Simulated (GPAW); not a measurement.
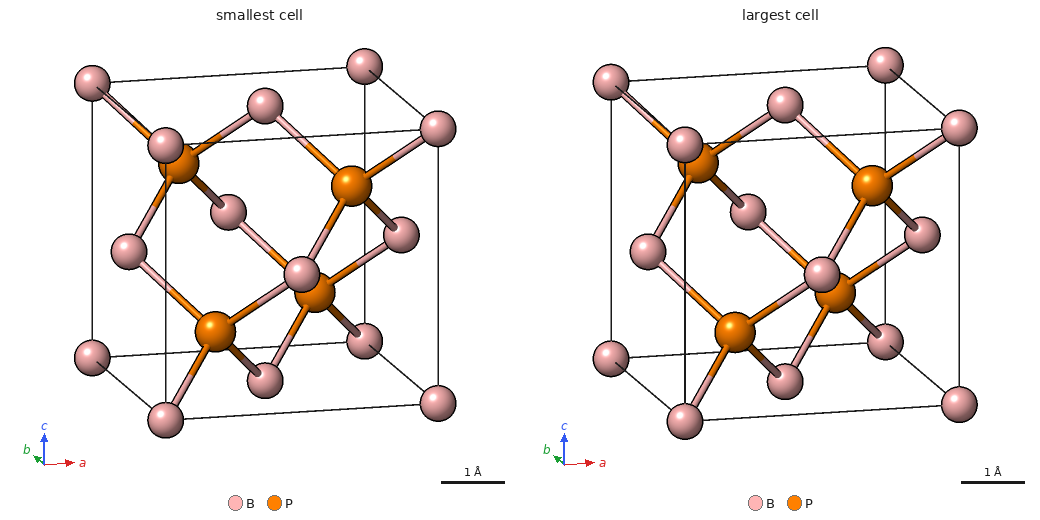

BP, zinc blende type, space group F-43m (No. 216), relaxed (cell and atoms, zero pressure) with five choices of dispersion term on top of PBEsol; the smallest and the largest of the relaxed conventional cells are drawn to one scale (sticks follow a distance rule). The start was a structure as deposited in the Crystallography Open Database.

Alike in all runs: GPAW 26.7.0; functional PBEsol; potentials PAW data sets generated in the run's folder for this functional; cutoff 800 eV; k mesh 10 × 10 × 10 on the run's cell of 2 atoms; occupations fermi-dirac, width 0.05 eV; no spin polarisation; no spin-orbit coupling.

| level | volume (Å³/atom) | a (Å) | gap (eV) |
| --- | --- | --- | --- |
| D3(BJ)-ATM | 11.35 | 4.495 | 1.10 |
| D4 | 11.37 | 4.497 | 1.10 |
| D3 | 11.43 | 4.505 | 1.11 |
| none | ? | ? | ? |
| D3(BJ) | 11.31 | 4.490 | 1.09 |

Q: Fill in the row of none.

A: Volume 11.56 Å³/atom; a 4.522 Å; gap 1.12 eV. That is the largest volume of all.

Q: Order the levels by the relaxed volume, smallest first.

A: D3(BJ) (11.31 Å³/atom), D3(BJ)-ATM (11.35 Å³/atom), D4 (11.37 Å³/atom), D3 (11.43 Å³/atom), none (11.56 Å³/atom). Rows within a few tenths of a per cent can't be told apart.

Gaps are the least found on the k-mesh, which can miss the band edges.

Caveat: later steps reuse the first step's grids.

Run times: 5 timed runs behind this (inputs of 2 atoms) took 57 s to 2.1 min of wall time each (median 61 s), on one thread of Arm Neoverse N1. For example: PBEsol cell relaxation, 57 s; PBEsol+D3(BJ) cell relaxation, 60 s; PBEsol+D3 cell relaxation, 61 s; PBEsol+D4 cell relaxation, 2.1 min. Each time covers all that its run computed. The hosts were shared with other jobs.
